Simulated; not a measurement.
Consider K$_{2}$AgBiI$_{6}$.

Space group Fm-3m. Spin-orbit coupling, left out here, splits and shifts the levels of such heavy elements, by tenths of an eV up to several eV. The cell comes from a database of computed structures, not from a measurement.

```
K Ag Bi I
1.0
    12.15496    0.00000    0.00000
     0.00000   12.15496    0.00000
     0.00000    0.00000   12.15496
K Ag Bi I
8 4 4 24
Direct
  0.75000 0.25000 0.25000
  0.25000 0.75000 0.25000
  0.25000 0.25000 0.75000
  0.75000 0.75000 0.75000
  0.25000 0.25000 0.25000
  0.75000 0.75000 0.25000
  0.75000 0.25000 0.75000
  0.25000 0.75000 0.75000
  0.50000 0.00000 0.00000
  0.00000 0.50000 0.00000
  0.00000 0.00000 0.50000
  0.50000 0.50000 0.50000
  0.00000 0.00000 0.00000
  0.50000 0.50000 0.00000
  0.50000 0.00000 0.50000
  0.00000 0.50000 0.50000
  0.25364 0.00000 0.00000
  0.75364 0.50000 0.00000
  0.75364 0.00000 0.50000
  0.25364 0.50000 0.50000
  0.00000 0.00000 0.25364
  0.50000 0.50000 0.25364
  0.50000 0.00000 0.75364
  0.00000 0.50000 0.75364
  0.74636 0.00000 0.00000
  0.24636 0.50000 0.00000
  0.24636 0.00000 0.50000
  0.74636 0.50000 0.50000
  0.00000 0.25364 0.00000
  0.50000 0.75364 0.00000
  0.50000 0.25364 0.50000
  0.00000 0.75364 0.50000
  0.50000 0.24636 0.00000
  0.00000 0.74636 0.00000
  0.00000 0.24636 0.50000
  0.50000 0.74636 0.50000
  0.50000 0.00000 0.24636
  0.00000 0.50000 0.24636
  0.00000 0.00000 0.74636
  0.50000 0.50000 0.74636
```

The calculation used an electronic-structure code, DFT PBE, scalar-relativistic, plane waves, PAW.

> What makes up the frontier states of this crystal?

It is gapped, with a Kohn–Sham gap of 0.79 eV on the k-point mesh. The top of the valence band: I 5p (90 %) and Ag 4d (10 %) by Löwdin projection on a minimal orbital set; in space I about 85 %, Ag about 10 %, Bi little and K little. The bottom of the conduction band: Bi 6p (55 %), Ag 5s (20 %) and I 5p (15 %) by Löwdin projection on a minimal orbital set; in space I about 55 %, Bi about 30 %, Ag about 15 % and K little. The two measures disagree here: the projection uses a minimal set of atomic orbitals, while the spatial cells share out diffuse density by volume.

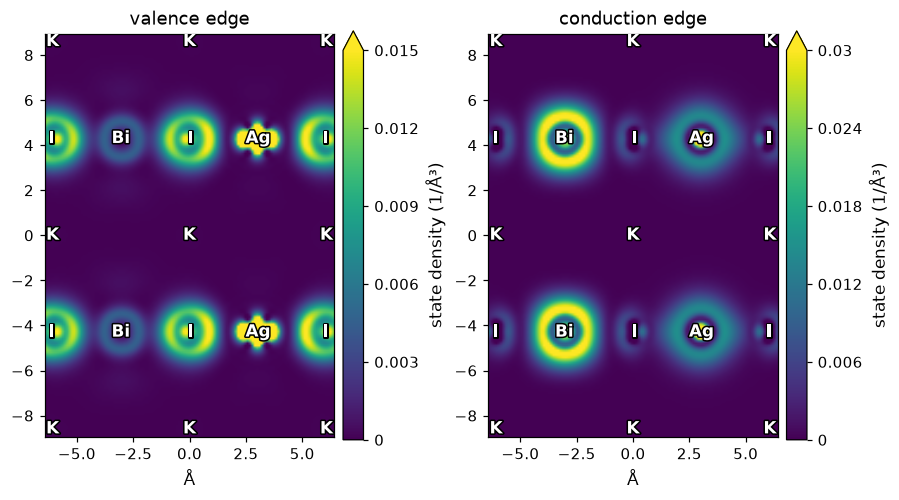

Computed densities of these states (windows −0.6 to 0.0 eV and +0.8 to +1.4 eV about the valence-band maximum) on the (011) plane of the conventional cell.

Core electrons are frozen (PAW), so the fields are smoothed inside the atomic spheres.

Run time: 20 s on 2 threads of Arm Neoverse N1, with other jobs on the host, peak memory 0.92 GiB.
